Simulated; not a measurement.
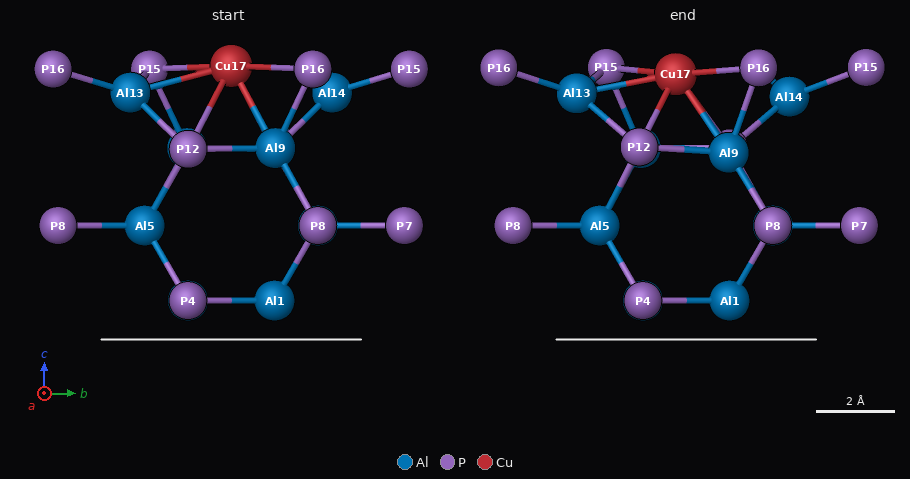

The structure of a slab of composition Al8CuP8 (cut from the P6_3mc phase) before (left) and after (right) a constrained relaxation, at one scale.

The picture is a ball-and-stick view of the cell of the calculation, outlined in the plane, without the vacuum (origin shifted), seen along the a axis.

Case: Cu put at a hollow P-P site. The slab is the (1 1 0) face of AlP with Cu on it. 8 atoms are held fixed.

Level of theory: DFT PBE+D3(BJ), scalar-relativistic, plane waves, PAW.

The input:
```yaml
crystal:
  lattice:
    - [6.3209747516, 0.0, 0.0]
    - [0.0, 6.6646784163, 0.0]
    - [0.0, 0.0, 24.7717808166]
  atoms:
    - { symbol: Al, position: [0.9998097188, 0.1666666667, 0.3431323756] }
    - { symbol: Al, position: [0.4998097188, 0.8333333333, 0.3431323756] }
    - { symbol: P, position: [0.6251902812, 0.1666666667, 0.3431323756] }
    - { symbol: P, position: [0.1251902812, 0.8333333333, 0.3431323756] }
    - { symbol: Al, position: [0.9998097188, 0.6666666667, 0.4207984487] }
    - { symbol: Al, position: [0.4998097188, 0.3333333333, 0.4207984487] }
    - { symbol: P, position: [0.6251902812, 0.6666666667, 0.4207984487] }
    - { symbol: P, position: [0.1251902812, 0.3333333333, 0.4207984487] }
    - { symbol: Al, position: [0.9959836872, 0.1696078938, 0.501025831] }
    - { symbol: Al, position: [0.4959836872, 0.8303921062, 0.501025831] }
    - { symbol: P, position: [0.619667532, 0.165856738, 0.4998450537] }
    - { symbol: P, position: [0.119667532, 0.834143262, 0.4998450537] }
    - { symbol: Al, position: [0.9523232962, 0.6117353648, 0.5584856864] }
    - { symbol: Al, position: [0.4523232962, 0.3882646352, 0.5584856864] }
    - { symbol: P, position: [0.6094551433, 0.6856647871, 0.5828637771] }
    - { symbol: P, position: [0.1094551433, 0.3143352129, 0.5828637771] }
    - { symbol: Cu, position: [0.8594551433, 1.0, 0.5860932582], spin: 1.0 }
basis:
  ecutwfc: 420
kpoints:
  mp_grid: { grid: [4, 4, 1] }
hamiltonian:
  xc: pbe
  dispersion: d3bj
scf:
  occupations: { method: gaussian, width: 0.05 }
output:
  forces: true
  eigenvalues: true
  populations: true
  write_density: true
  write_potential: true
  elf: true
  volumetric_format: npy
magnetization:
  spin_polarized: true
relax:
  adjacent_minimum: "off"
  f_tol: 0.03
  max_steps: 70
  constraints: [{ sites: [0, 1, 2, 3, 4, 5, 6, 7] }]
efield:
  axis: 3
  dipole_correction: true
  ramp_width: 0.04
```

Run as
```bash
dft run input.yaml --threads 2 --pin off --max-ram 5120MiB --backend cpu --events-out ev --progress --plain --runs-dir out
```

**Summarise the run.**

Over 5 geometry steps the energy falls by 0.190 eV per cell of the calculation. Largest force component: 0.68 eV/Å at the start, 0.027 eV/Å at the end. The atom that moves furthest is Cu17 (0.38 Å at 56° to the normal (−c side)). By element the largest moves are Cu 0.38 Å, P 0.26 Å, Al 0.24 Å. The cell stays as it was. Some distances before and after: P12–Cu17 2.914 → 2.536 Å, Al13–Cu17 2.740 → 2.609 Å, P15–Cu17 2.625 → 2.508 Å, Al14–P15 2.298 → 2.395 Å. Bond angles that change, for instance: Al14–P11–Cu17 91.2° → 104.1°, Al13–Cu17–P16 128.1° → 140.5°, Al9–Cu17–Al13 98.1° → 110.0°. The program noted that the starting moments weren't kept. The run may lie on a higher electronic state than the lowest, so the end point isn't shown to be the ground-state structure.

Limits of the set-up: the periodic images lie only 6.3 Å apart, so the values are limited by the cell's size.

The PBE+D3(BJ) relaxation behind this (17 atoms in its input) needed 26 min on 2 threads of Intel Xeon at 2.7 GHz, with a peak memory of 1.9 GiB. The host was shared, and the program was a development build.
